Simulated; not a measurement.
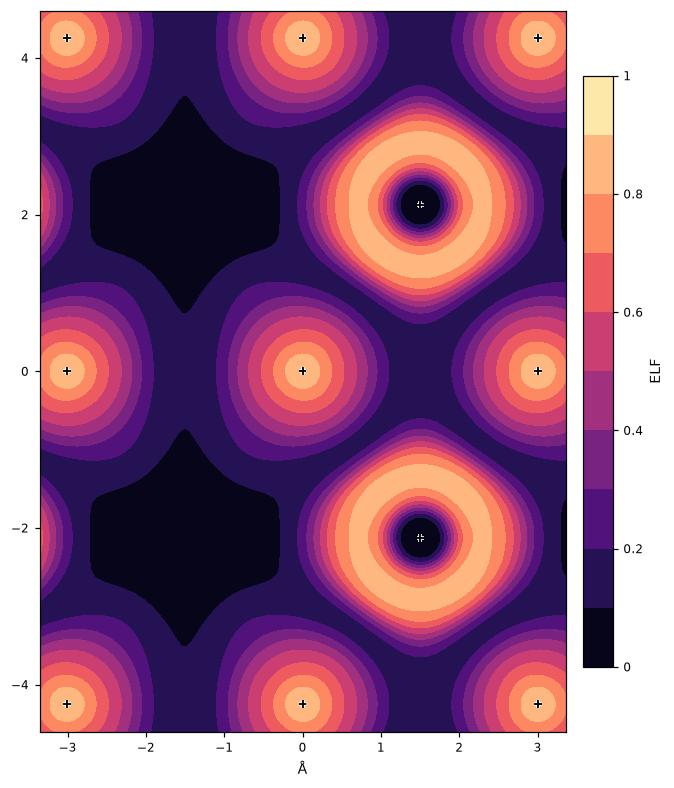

The ELF on a plane through atoms (crosses mark nuclei in the plane).

Computed with Kohn-Sham DFT of a periodic cell, LDA, built-in PAW.

Candidates:
A. BiClO, a = 3.85 Å, b = 3.85 Å, c = 7.17 Å, α = 90.00°, β = 90.00°, γ = 90.00°. Space group P4/nmm.
B. Ag2S, a = 6.01 Å, b = 6.01 Å, c = 6.01 Å, α = 90.00°, β = 90.00°, γ = 90.00°. Space group Fm-3m; a cell that goes back to a database of computed crystals (as listed there, or changed since), not necessarily the ambient phase.

**Which system is this?**

Candidate B: Ag2S on the (101) plane of the conventional cell, which holds Ag and S. Ag–S (2.60 Å): the ELF peaks at about 0.85 in the valence shell of S, 0.8 Å from its nucleus, and drops to about 0.15 between the two atoms.

Of two timed runs behind this (LDA cell relaxation), the shorter took 2.7 s of wall time and the longer 16 s, on 2 threads of Intel Xeon 6975P-C (Granite Rapids) or Intel Xeon Platinum 8488C (Sapphire Rapids). Shared hosts; development build.
